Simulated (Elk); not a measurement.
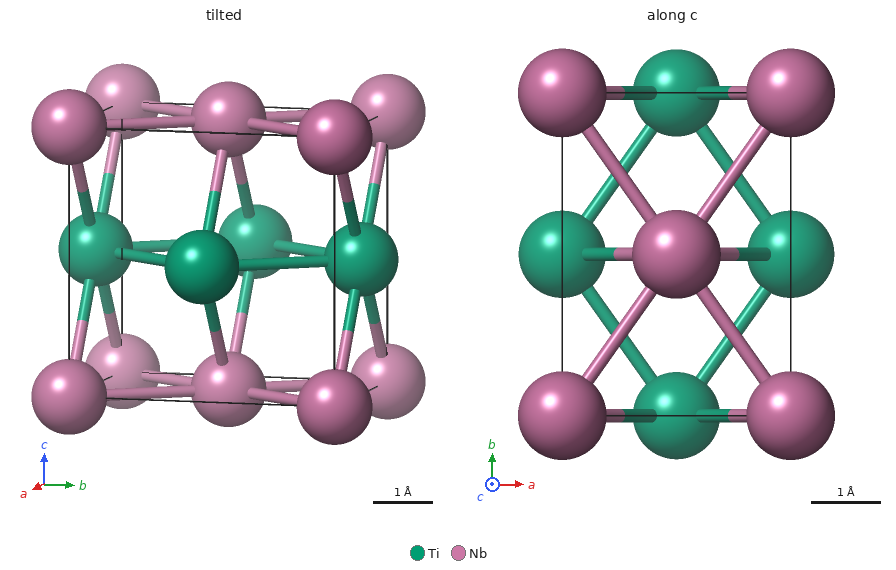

Figure: ball-and-stick view slightly off an axis and along the c axis. The frame is the conventional unit cell; atoms at its boundary are shown with their periodic copies.

The box has a = 3.331 Å, b = 4.706 Å, c = 4.646 Å, α = 90.00°, β = 90.00°, γ = 90.00°.

A stick is drawn for Nb–Nb up to 3.23 Å, Nb–Ti up to 3.20 Å, Ti–Ti up to 3.23 Å (cut-off distances).

**Read off the composition.**

TiNb. The cell holds 2 Ti, 2 Nb, counting shared atoms by their share.

**State the lattice type.**

Base-centred orthorhombic.

**Give the space group.**

Cmmm (No. 65), with Ti on 2c and Nb on 2a.

**What extended units do the bonds make?**

The bonds build a three-dimensional framework.

The model was built from a structure listed in the Materials Project. The cell was then strained or its atoms displaced on purpose. An electronic-structure calculation with Elk was run on it.

The Elk run behind this (2 atoms in its input) took 84 s (wall time) on one thread (processor not recorded).
